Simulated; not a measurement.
TaSi$_{2}$: several calculations on one system

**1. Relaxation**

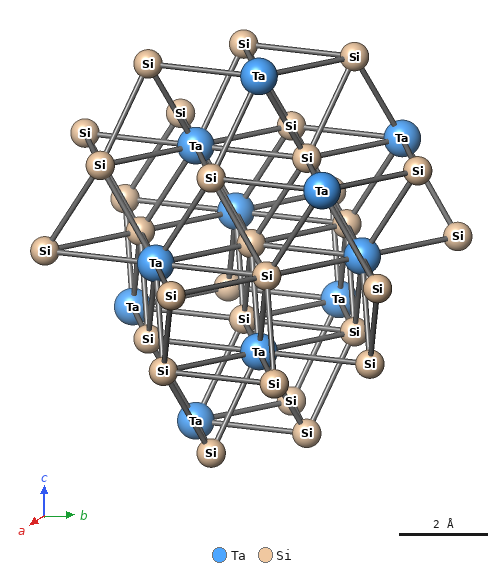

Starting structure of a crystal of TaSi$_{2}$ (set up in P6_222) (coarse preliminary run). The picture is a ball-and-stick view of the atoms within 5.0 Å of the atom that moves most (axes of the cell of the calculation), seen slightly off an axis.

These are results of DFT PBEsol, scalar-relativistic, plane waves, PAW, not measurements.

The input:
```yaml
crystal:
  lattice:
    - [4.7799993808, 0.0, 0.0]
    - [-2.3899996904, 4.1396008938, 0.0]
    - [0.0, 0.0, 6.564]
  atoms:
    - { symbol: Ta, position: [0.5, 0.0, 0.5] }
    - { symbol: Ta, position: [0.5, 0.5, 0.8333333333] }
    - { symbol: Ta, position: [0.0, 0.5, 0.1666666667] }
    - { symbol: Si, position: [0.16665, 0.3333, 0.5] }
    - { symbol: Si, position: [0.83335, 0.16665, 0.8333333333] }
    - { symbol: Si, position: [0.6667, 0.83335, 0.1666666667] }
    - { symbol: Si, position: [0.83335, 0.6667, 0.5] }
    - { symbol: Si, position: [0.16665, 0.83335, 0.8333333333] }
    - { symbol: Si, position: [0.3333, 0.16665, 0.1666666667] }
basis:
  ecutwfc: 420
kpoints:
  mp_grid: { grid: [6, 6, 4] }
hamiltonian:
  xc: pbesol
scf:
  occupations: { method: gaussian, width: 0.1 }
output:
  forces: true
  stress: true
  eigenvalues: true
relax:
  adjacent_minimum: "off"
  f_tol: 0.05
  max_steps: 80
  cell: { stress_tol: 0.5 }
```

Launched with:
```bash
dft run input.yaml --threads 1 --pin off --max-ram 2560MiB --backend cpu --events-out ev --progress --plain --runs-dir out
```

> Predict the outcome.

The energy falls by 15.6 meV per atom in 3 accepted moves (4 points after the start). The largest force component goes from 0.72 to 0.0015 eV/Å. The pressure goes from −1.24 to −0.08 GPa. The SCF was repeated once at an unchanged geometry on a basis and grid sized afresh for the cell, which shifted the energy by less than 0.05 meV per atom at most. The largest moves relative to the cell, 0.058 Å, are those of Si4, Si5, Si6, Si7, Si8 and Si9. Si8 goes along [−1 1 0]. Ta stays in place. The drawn cell changes as follows: a = b 4.780 → 4.758 Å (−0.5 %), c unchanged at 6.564 Å; the volume changes by −0.9 %. Among the contacts that change: Si4–Si7 2.759 → 2.631 Å, Ta1–Si4 2.760 → 2.805 Å, Ta1–Si4 (another image) 2.760 → 2.719 Å, Si4–Si5 2.587 → 2.553 Å. The space group stays P6_222 (No. 180).

History of the run:

```tsv
step	E − E(0), meV/atom	largest force component, eV/Å	pressure, GPa	volume, Å³/atom	note
0	0.00	0.7173	-1.24	14.432	
1	-13.93	0.1436	0.69	14.232	
2	-15.46	0.0036	-0.42	14.332	
3	-15.60	0.0015	-0.07	14.301	
4	-15.56	0.0015	-0.08	14.301	same geometry, new basis
```

After the run, drawn alike:

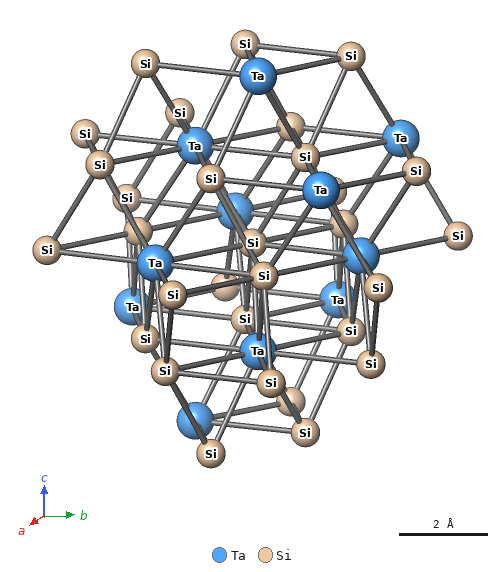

**2. Relaxation**

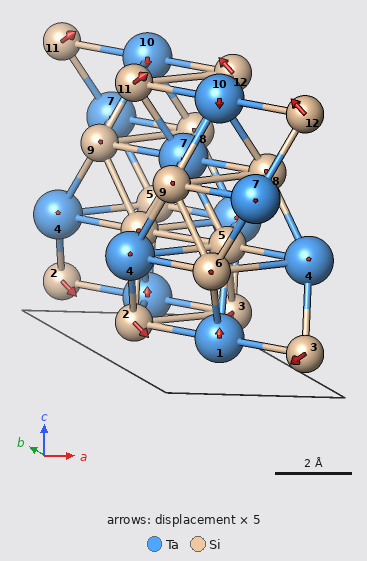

This is a relaxation of a slab of composition TaSi2 (cut from the P6_222 phase). The starting structure is drawn; red arrows show the displacements, 5 times their true length.

The picture is a ball-and-stick view of the 1 × 2 repeat of the cell, outlined in the plane, without the vacuum, seen slightly off an axis.

Case: (0 0 1) slab, atoms relaxed. The slab is the (0 0 1) face of TaSi2.

Method: DFT PBEsol, scalar-relativistic, plane waves, PAW.

Input file:
```yaml
crystal:
  lattice:
    - [4.7608595293, 0.0, 0.0]
    - [-2.3804297646, 4.1230252962, 0.0]
    - [0.0, 0.0, 21.5557841521]
  atoms:
    - { symbol: Ta, position: [0.5, 0.5, 0.3479344545] }
    - { symbol: Si, position: [0.1592675438, 0.8407324562, 0.3479344545] }
    - { symbol: Si, position: [0.8407324562, 0.1592675438, 0.3479344545] }
    - { symbol: Ta, position: [0.0, 0.5, 0.4493114848] }
    - { symbol: Si, position: [0.6814649125, 0.8407324562, 0.4493114848] }
    - { symbol: Si, position: [0.3185350875, 0.1592675438, 0.4493114848] }
    - { symbol: Ta, position: [0.5, 0.0, 0.5506885152] }
    - { symbol: Si, position: [0.8407324562, 0.6814649125, 0.5506885152] }
    - { symbol: Si, position: [0.1592675438, 0.3185350875, 0.5506885152] }
    - { symbol: Ta, position: [0.5, 0.5, 0.6520655455] }
    - { symbol: Si, position: [0.1592675438, 0.8407324562, 0.6520655455] }
    - { symbol: Si, position: [0.8407324562, 0.1592675438, 0.6520655455] }
basis:
  ecutwfc: 420
kpoints:
  mp_grid: { grid: [9, 9, 1] }
hamiltonian:
  xc: pbesol
scf:
  occupations: { method: gaussian, width: 0.1 }
output:
  forces: true
  eigenvalues: true
  write_density: true
  write_potential: true
  elf: true
  volumetric_format: npy
relax:
  adjacent_minimum: "off"
  f_tol: 0.02
  max_steps: 60
efield:
  axis: 3
  dipole_correction: true
  ramp_width: 0.04
```

Launched with:
```bash
dft run input.yaml --threads 1 --pin off --max-ram 2560MiB --backend cpu --events-out ev --progress --plain --runs-dir out
```

### Atoms of which element are displaced furthest, and by how much?

Silicon: up to 0.12 Å, against 0.06 Å for tantalum.

### What happened in the run?

After 6 geometry steps the energy has fallen by 0.263 eV per cell of the calculation. Largest force component: 1.2 eV/Å at the start, 0.0054 eV/Å at the end. The largest moves relative to the structure's centre, 0.12 Å, are those of Si2, Si3, Si11 and Si12. Si3 goes at 53° to the normal (−c side). Largest moves by element: Si 0.12 Å, Ta 0.06 Å. The lattice vectors keep their values. Near-neighbour distances that change, for instance: Si11–Si12 2.627 → 2.821 Å, Si11–Si12 (another image) 2.812 → 2.708 Å, Ta10–Si11 2.810 → 2.716 Å, Si2–Si6 2.550 → 2.630 Å. Among the angles between lasting bonds that change: Ta1–Si3–Si5 105.4° → 100.5°, Ta1–Si3–Ta4 122.7° → 118.0°, Ta1–Si3–Ta1 122.2° → 118.5°.

**3. A change**

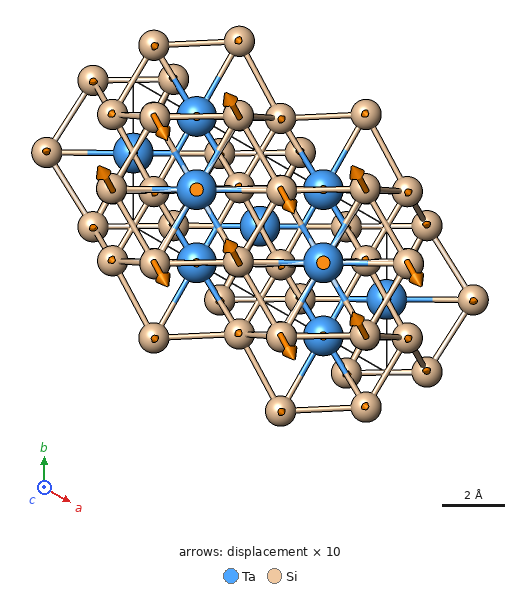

A (0 0 1) slab of TaSi2 as cut from the relaxed bulk, drawn pale, and a changed version of it, drawn solid. The orange arrows show how the atoms are displaced, magnified 10 times. The picture is a ball-and-stick view of the 2 × 1 repeat of the cell, outlined in the plane, without the vacuum, seen along the c axis.

Computed with DFT PBEsol, scalar-relativistic, plane waves, PAW. (plane-wave cutoff 420 eV; occupations gaussian; smearing width 0.1 eV; no spin polarisation) The k-mesh is chosen for each cell (9×9×6, 9×9×1).

What was done to the structure, and with what result?

Answer. The atoms of the slab are relaxed at the bulk's in-plane cell. The surface energy (mean of the two faces) falls from 2.70 to 2.59 J/m². The top spacing, between the TaSi2 and TaSi2 planes, goes from 2.19 to 2.21 Å (+1.2 %), the bottom one (TaSi2 to TaSi2) from 2.19 to 2.21 Å (+1.2 %). The top plane rumples by 0.13 Å. The cell doesn't change. The largest moves relative to the structure's centre, 0.12 Å, are those of Si atoms. Largest moves by element: Si 0.12 Å, Ta 0.06 Å. Among the bonded contacts that change: Si–Si 2.627 → 2.620 to 2.821 Å, Si–Si 2.812 → 2.708 to 2.846 Å, Si–Ta 2.810 → 2.716 to 2.814 Å, Si–Si 2.550 → 2.561 to 2.630 Å.

Wall-clock times, where recorded: PBEsol cell relaxation (9 atoms), 2 min; PBEsol single point (2 runs, 9 to 12 atoms), 49 s to 4.6 min each; PBEsol relaxation (12 atoms), 28 min. They ran on one thread of Intel Xeon at 2.5 GHz (Skylake/Cascade Lake). This isn't a like-for-like benchmark. The hosts were shared, and the program was a development build.
